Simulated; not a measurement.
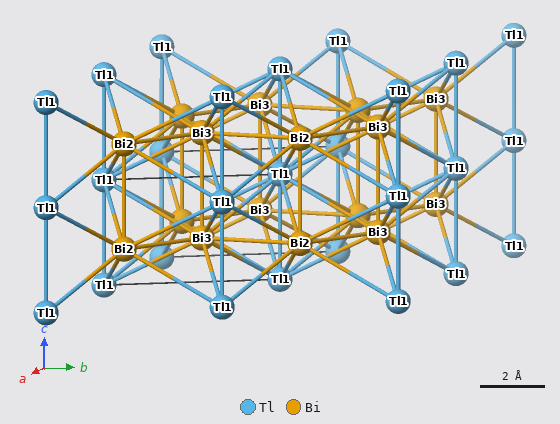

The starting point is solid TlBi2 (set up in P6/mmm). The picture is a ball-and-stick view of the cell of the calculation, repeated 2 × 2 × 2 with one cell outlined, seen slightly off an axis.

Method: DFT PBEsol, scalar-relativistic, plane waves, PAW. Set-up: plane-wave cutoff 420 eV; k-point mesh 12 × 12 × 12; occupations gaussian; smearing width 0.1 eV; no spin polarisation.

The variant: The volume is changed by −3.0 %. The atoms are relaxed in that cell.

Q: What is the effect?

A: It costs 4.1 meV per atom. The pressure goes from 0.0 to 1.6 GPa. Cell: a = b 5.626 → 5.570 Å (−1.0 %), c 3.344 → 3.310 Å (−1.0 %). Volume −3.0 %. No atom moves by more than 0.005 Å relative to the cell. Among the bonded contacts that change: Bi–Tl 3.653 → 3.616 Å, Tl–Tl 3.344 → 3.310 Å, Bi–Bi 3.344 → 3.310 Å, Bi–Bi 3.248 → 3.216 Å. The space group stays P6/mmm (No. 191).

Wall time of the runs with 3 atoms in the input: PBEsol fixed-volume relaxation, 64 s; PBEsol single point, 2.5 min. They ran on one thread of Intel Xeon at 2.5 GHz (Skylake/Cascade Lake). Each time covers all that its run computed. The hosts were shared with other jobs. The program was a development build.
